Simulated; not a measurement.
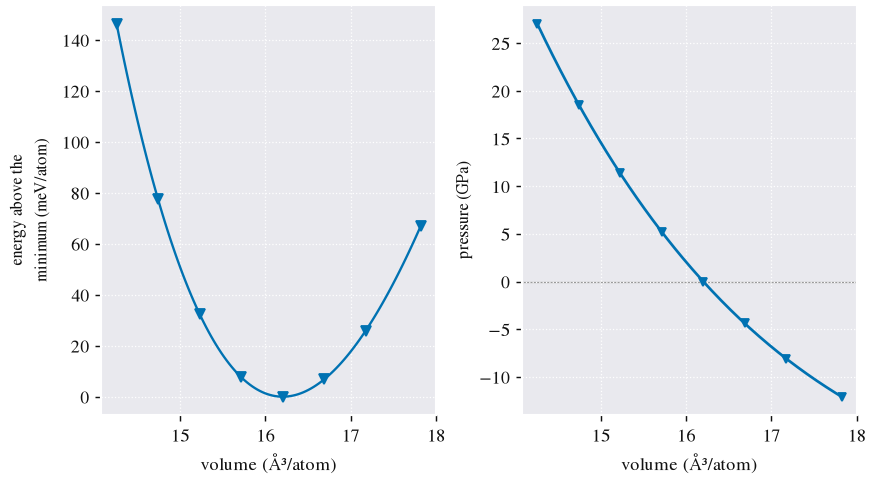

The plot gives the computed energy above the minimum and pressure against volume for NbSiAs, space group P4/nmm (No. 129).

Cell as given: a = 3.504 Å, b = 3.504 Å, c = 7.917 Å, α = 90.00°, β = 90.00°, γ = 90.00°; 6 atoms.

Calculation: third-order Birch-Murnaghan fit to density functional energies at scaled volumes of the given relaxed cell, shape and atoms relaxed at each volume (as far as symmetry leaves them free); energies count from the fitted minimum; plane waves with PAW datasets, Γ-centred k mesh. Level: r2SCAN, no spin polarisation.

```json
{"setting": "wave cutoff", "value": "500 eV"}
{"setting": "k mesh", "value": "10×10×6"}
{"setting": "occupations", "value": "Gaussian"}
{"setting": "smearing width", "value": "0.1 eV"}
```

Give the values behind the plot as a table.

```json
{"volume (Å³/atom)": "14.258", "energy above the minimum (meV/atom)": "146.3", "pressure (GPa)": "27.03"}
{"volume (Å³/atom)": "14.744", "energy above the minimum (meV/atom)": "77.5", "pressure (GPa)": "18.55"}
{"volume (Å³/atom)": "15.230", "energy above the minimum (meV/atom)": "32.5", "pressure (GPa)": "11.33"}
{"volume (Å³/atom)": "15.716", "energy above the minimum (meV/atom)": "7.6", "pressure (GPa)": "5.20"}
{"volume (Å³/atom)": "16.202", "energy above the minimum (meV/atom)": "0.0", "pressure (GPa)": "0.00"}
{"volume (Å³/atom)": "16.688", "energy above the minimum (meV/atom)": "6.8", "pressure (GPa)": "-4.40"}
{"volume (Å³/atom)": "17.174", "energy above the minimum (meV/atom)": "25.9", "pressure (GPa)": "-8.09"}
{"volume (Å³/atom)": "17.822", "energy above the minimum (meV/atom)": "67.1", "pressure (GPa)": "-12.08"}
```

Wall-clock times with 6 atoms in the input, where recorded: r2SCAN fixed-volume relaxation (7 runs), 2.6 to 3.6 min each; r2SCAN cell relaxation, 4.7 min. They ran on one thread of Arm Neoverse V1. Launch command: `dft run input.yaml --threads 1 --pin off --max-ram 2560MiB --backend cpu --events-out ev --progress --plain --runs-dir out`. Each time covers all that its run computed. The hosts were shared, and the program was a development build.
